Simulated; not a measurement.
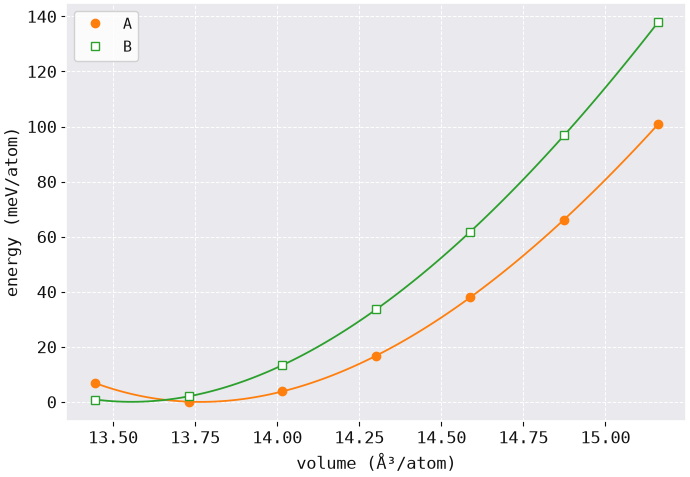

The figure compares two calculations of the energy against volume, each curve from its own zero. The first is for Rh, space group P6_3/mmc (No. 194).

The cell holds 2 atoms.

Computed with an electronic-structure code: plane-wave DFT, no spin polarisation; energies at scaled volumes of the given cell, shape and fractions fixed, counted from the fit's minimum, third-order Birch-Murnaghan fit. Level: r2SCAN.

- k mesh: 11×11×6
- occupations: Fermi–Dirac
- smearing width: 0.05 eV
- potentials: built-in PAW
- wave cutoff: 500 eV
- density cutoff: 2000 eV

In the second, the level changes from r2SCAN to PBEsol. The second calculation uses wave cutoff 420.0 eV.

> Which of A and B is the second calculation, and what did the change do?

B. The equilibrium volume falls from 13.77 to 13.56 Å³/atom (−1.5 %) and the bulk modulus rises from 280 to 293 GPa (+4.6 %).

For both, limits of the calculation: the atomic fractions, and in a volume scan the shape, are frozen while scaling, which makes layered, chain and framework solids too stiff.

V0 and the bulk modulus come from third-order Birch–Murnaghan fits.

Cost: 16 timed runs behind this (inputs of 2 atoms) took 1.6 to 19 s of wall time each (median 2.3 s), on 1 to 2 threads of Arm Neoverse V2 or Intel Xeon at 2.3 GHz. The hosts were shared, and the program was a development build.
